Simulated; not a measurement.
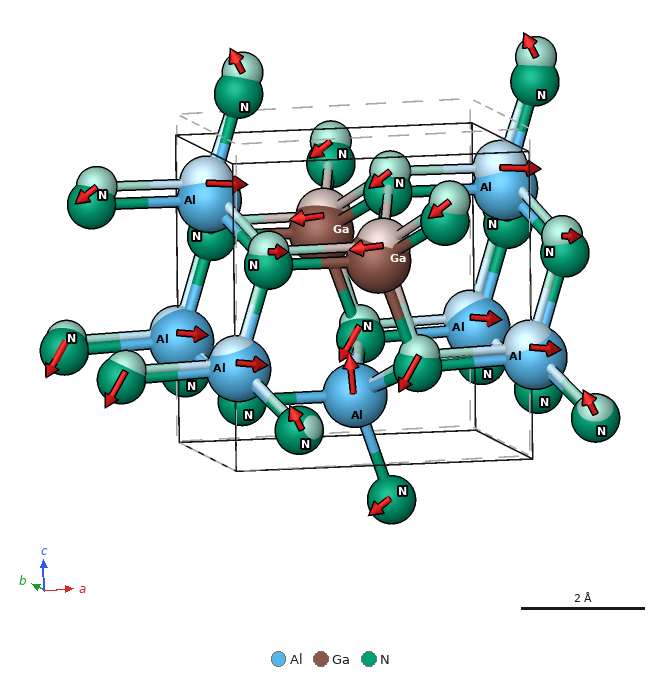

Solid Al$_{3}$GaN$_{4}$ (set up in Pm) in its unrelaxed database cell, drawn pale, and a changed version of it, drawn solid. The red arrows show how the atoms are displaced (without the part that the change of the cell carries along), magnified 10 times. Besides, the cell is strained by +1.1 % roughly along a, −4.1 % along b, −6.2 % roughly along c (volume −9.0 %). Style: ball-and-stick. Shown: the cell of the calculation, slightly off an axis.

Computed with DFT PBE, scalar-relativistic, plane waves, PAW. (plane-wave cutoff 420 eV; k-point mesh 6 × 8 × 4; occupations gaussian; smearing width 0.02 eV; no spin polarisation)

Question: How are the atoms displaced, and what does the calculation give?

Answer: Atoms are displaced by up to 0.07 Å (root mean square over those that move 0.06 Å) relative to the cell: Ga 0.06 Å along −a. No relaxation follows. Energy change: +200 meV per atom. Pressure: 5.0 GPa before, 32.4 GPa after. The principal stresses (compression positive) are 47.3 GPa along b, 41.7 GPa roughly along c, 8.1 GPa roughly along a. The largest force is 2.7 eV/Å, on an N atom. The forces mostly point back along the displacements (cosine −0.91). The gap on the k-mesh goes from 3.58 to 3.74 eV. Some distances before and after: Al–N 1.884 → 1.743 to 2.018 Å, Al–N 1.897 → 1.777 to 2.012 Å, Ga–N 1.935 → 1.847 Å, Ga–N 1.963 → 1.885 Å. The space group stays Pm (No. 6).

Time and hardware: of two timed runs behind this (PBE single point; inputs of 8 atoms), the shorter took 10 s of wall time and the longer 14 s, on one thread of Intel Xeon Platinum 8488C (Sapphire Rapids). Launch command: `dft run input.yaml --threads 1 --pin off --max-ram 2560MiB --backend cpu --events-out ev --progress --plain --runs-dir out`. The hosts were shared, and the program was a development build.
